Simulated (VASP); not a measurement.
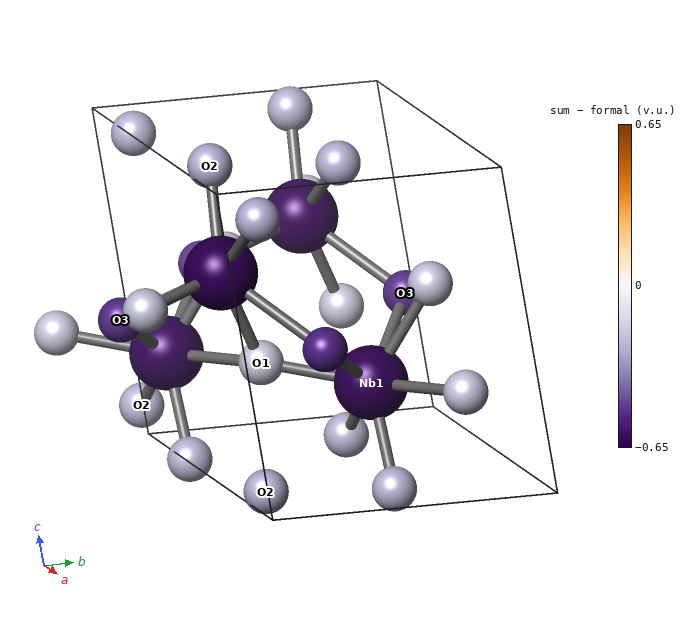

Atoms of Nb₂O₅ (C2, No. 5) coloured by their computed bond-valence sum less the size of their formal valence (view slightly off an axis).

Bond valence s = exp((R0 − d)/b), R0 fitted to published crystal structures with b = 0.37 Å; R0 in Å: Nb5+–O 1.908.

Source of the atomic positions: a cell listed in the Materials Project, as set up for an electronic-structure calculation.

```
Nb O
1.0
     6.18220    0.00000    0.00000
     0.00000    5.25261    0.00000
    -2.80016    0.00000    5.13074
Nb O
4 10
Direct
  0.68970 0.53940 0.29506
  0.81030 0.03940 0.70494
  0.18970 0.03940 0.29506
  0.31030 0.53940 0.70494
  0.57688 0.21419 0.35373
  0.82310 0.06098 0.03605
  0.67690 0.56098 0.96395
  0.92312 0.71419 0.64627
  0.50000 0.78286 0.50000
  0.07688 0.71419 0.35373
  0.32310 0.56098 0.03605
  0.17690 0.06098 0.96395
  0.42312 0.21419 0.64627
  0.00000 0.28286 0.50000
```

Site labels: Nb1 at 0.690, 0.539, 0.295; O1 at 0.577, 0.214, 0.354; O2 at 0.823, 0.061, 0.036; O3 at 0.500, 0.783, 0.500.

Question: Which site departs most from its formal valence?

Answer: Nb1, whose sum is 4.38 against 5: it is underbonded, its bonds being long for the ion.

Question: Give the sums of all sites.

Answer:
```csv
site,"x, y, z",formal valence,bond-valence sum,difference
Nb1,"0.690, 0.539, 0.295",+5,4.38,-0.62
O1,"0.577, 0.214, 0.354",−2,1.84,-0.16
O2,"0.823, 0.061, 0.036",−2,1.78,-0.22
O3,"0.500, 0.783, 0.500",−2,1.50,-0.50
```

Question: Is the structure strained by this measure?

Answer: The global instability index (root mean square of the differences over all atoms) is 0.41 v.u.: above 0.2, which by the usual rule of thumb marks a strained structure. The cell was not relaxed for this table, and a volume that is off by a few per cent shifts all sums together.

Timing: the PBE single point behind this (7 atoms in its input) took 3.4 min on one MPI rank of Intel Xeon Platinum 8559C (Emerald Rapids). Command: `mpirun -np 1 vasp_std > vasp.out`. The host was shared with other jobs, which can slow a run.
